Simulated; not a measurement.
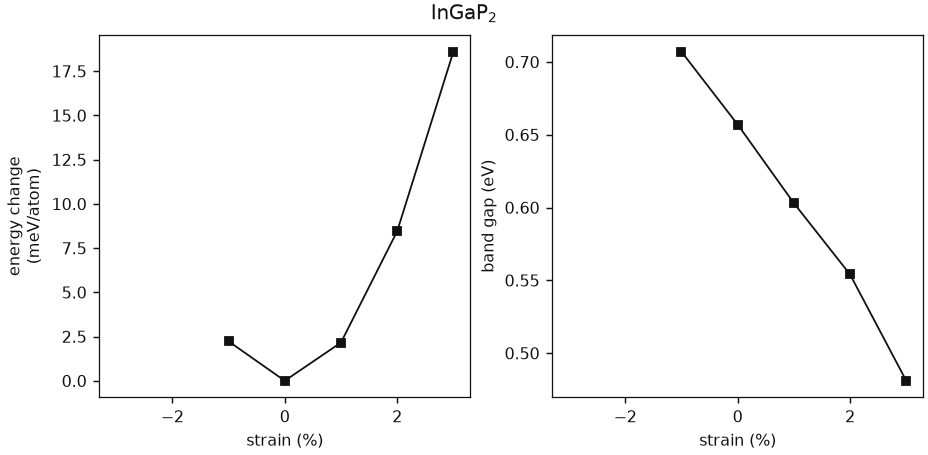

Plotted: energy change and band gap against strain for InGaP₂, space group R3m (No. 160).

Starting cell:
```xyz
12
Lattice="3.9990 0.0000 0.0000 -1.9995 3.4632 0.0000 0.0000 0.0000 19.6856" Properties=species:S:1:pos:R:3 pbc="T T T"
In    0.0000    2.3088    3.2669
In    0.0000    0.0000    9.8288
In    1.9995    1.1544   16.3906
Ga    1.9995    1.1544    6.5606
Ga    0.0000    2.3088   13.1225
Ga    0.0000    0.0000   19.6843
P     1.9995    1.1544    4.2121
P     0.0000    2.3088    0.7246
P     0.0000    2.3088   10.7740
P     0.0000    0.0000    7.2864
P     0.0000    0.0000   17.3359
P     1.9995    1.1544   13.8483
```

Method: energy, stress and cell of a relaxed crystal along a series of strains, atoms and what the cell freedom names relaxed within the symmetry; plane waves with PAW datasets, Γ-centred k mesh; energies extrapolated to zero smearing. Level: PBEsol, no spin polarisation.

```json
{"setting": "wave cutoff", "value": "420 eV"}
{"setting": "k mesh", "value": "12×12×2"}
{"setting": "occupations", "value": "Gaussian"}
{"setting": "smearing width", "value": "0.02 eV"}
{"setting": "strain kind", "value": "biaxial in the ab plane"}
{"setting": "cell freedom", "value": "length and tilt of c free"}
```

The points at strain −3 % and −2 % are left out of the plot. What values does the calculation give there?

```csv
strain (%),energy change (meV/atom),band gap (eV)
-3,20.87,0.748
-2,9.10,0.741
```

Note: a crossing between the sampled k points may be missed.

Wall times with 12 atoms in the input: PBEsol single point, 22 s; PBEsol cell relaxation (6 runs), 1.8 to 2 min each. They ran on one thread of AMD EPYC 9R45 (Zen 5). Launch command: `dft run input.yaml --threads 1 --pin off --max-ram 2560MiB --backend cpu --events-out ev --progress --plain --runs-dir out`. The times give a sense of scale, and aren't a controlled comparison. The hosts were shared with other jobs. The program was a development build.
